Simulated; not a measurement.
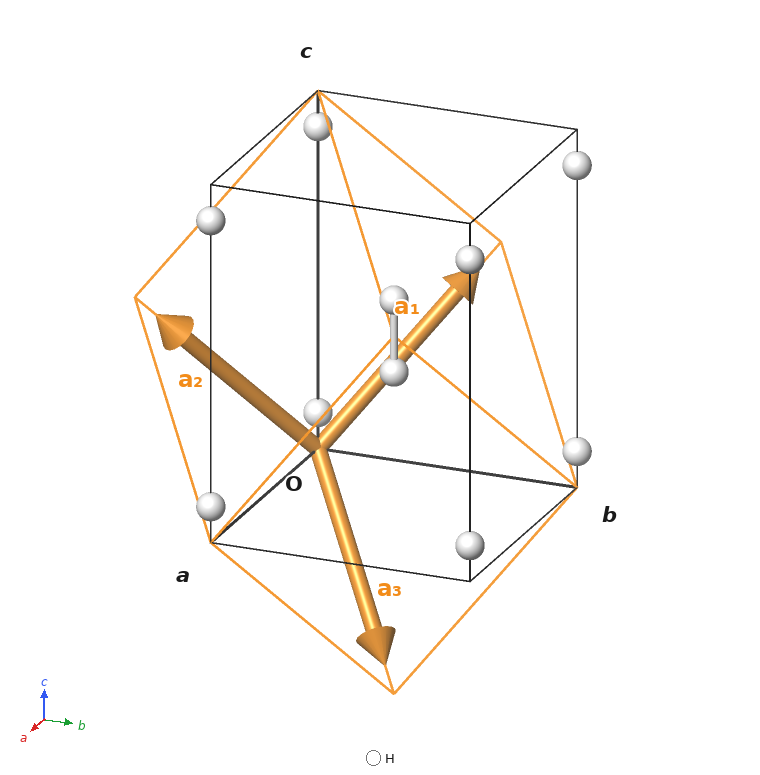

For H, coordinates from a relaxation (final pressure about 2 GPa) with DFT PBEsol, scalar-relativistic, plane waves, PAW: the conventional cell (thin) and a primitive cell (coloured, vectors a₁, a₂, a₃). The drawing is computed from the coordinates (standard cell, symmetry found to 0.002 Å).

a = 2.758 Å, b = 2.758 Å, c = 3.779 Å, α = 90.00°, β = 90.00°, γ = 90.00°.

### What is the centring, and how are the primitive vectors built?

I, body-centred tetragonal, with lattice points at (0, 0, 0), (1/2, 1/2, 1/2). a₁ = −1/2 a + 1/2 b + 1/2 c; a₂ = 1/2 a − 1/2 b + 1/2 c; a₃ = 1/2 a + 1/2 b − 1/2 c.

### Give the primitive cell's size and content.

Edges 2.716, 2.716, 2.716 Å; angles 118.95°, 118.95°, 91.82°; volume 14.38 Å³, 1/2 of the conventional cell; 2 of its 4 atoms.

Run time: the PBEsol cell relaxation behind this (2 atoms in its input) took 7.8 s of wall time on one thread (processor not recorded). The program was a development build.
